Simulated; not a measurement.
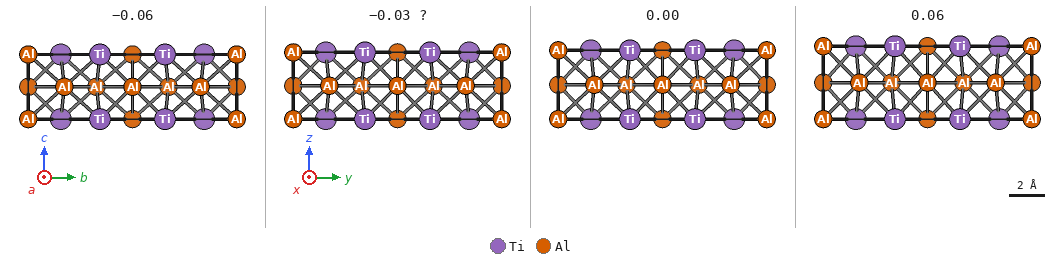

A scan of solid TiAl2 (Cmmm): the cell is strained along z alone, with the atoms kept at their fractional coordinates. x, y and z are the Cartesian axes of the input. A ball-and-stick model of the conventional cell (2 times the calculation's cell), repeated 1 × 1 × 1 with one cell outlined, seen along the a axis. Lengths and directions refer to the drawn axes.

Method: DFT PBE, scalar-relativistic, plane waves, PAW. (plane-wave cutoff 420 eV; k-point mesh 12 × 12 × 12; occupations gaussian; smearing width 0.15 eV; no spin polarisation). Energies (free energies at the smearing named) are counted from the relaxed crystal.

```tsv
strain	energy change (meV/atom)
−0.0600	37.0
−0.0450	20.4
−0.0300	?
−0.0150	2.1
0.0000	0.0
0.0150	2.1
0.0300	8.2
0.0450	17.9
0.0525	24.1
0.0600	31.0
```

Q: One row is withheld. What is its energy?

A: A straight line between the two neighbours gives 11.2 meV/atom. A cubic through the four nearest rows (−0.0600, −0.0450, −0.0150, 0.0000) gives, with Lagrange weights, (−0.1667)(37.0) + (0.6667)(20.4) + (0.6667)(2.1) + (−0.1667)(0.0) = 8.8 meV/atom. The calculation gives 8.8 meV/atom, so the cubic is right to the digits shown and the straight line 2.4 meV/atom too high, as the curve bends upwards here.

The whole profile:

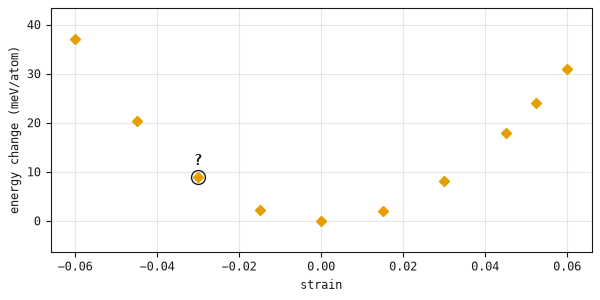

Cost: 10 of the runs behind this (PBE single point; inputs of 6 atoms) took 25 to 31 s of wall time each (median 27 s), on one thread of AMD EPYC 7R43 (Zen 3). Launch command: `dft run input.yaml --threads 1 --pin off --max-ram 2560MiB --backend cpu --events-out ev --progress --plain --runs-dir out`. The hosts were shared, and the program was a development build.
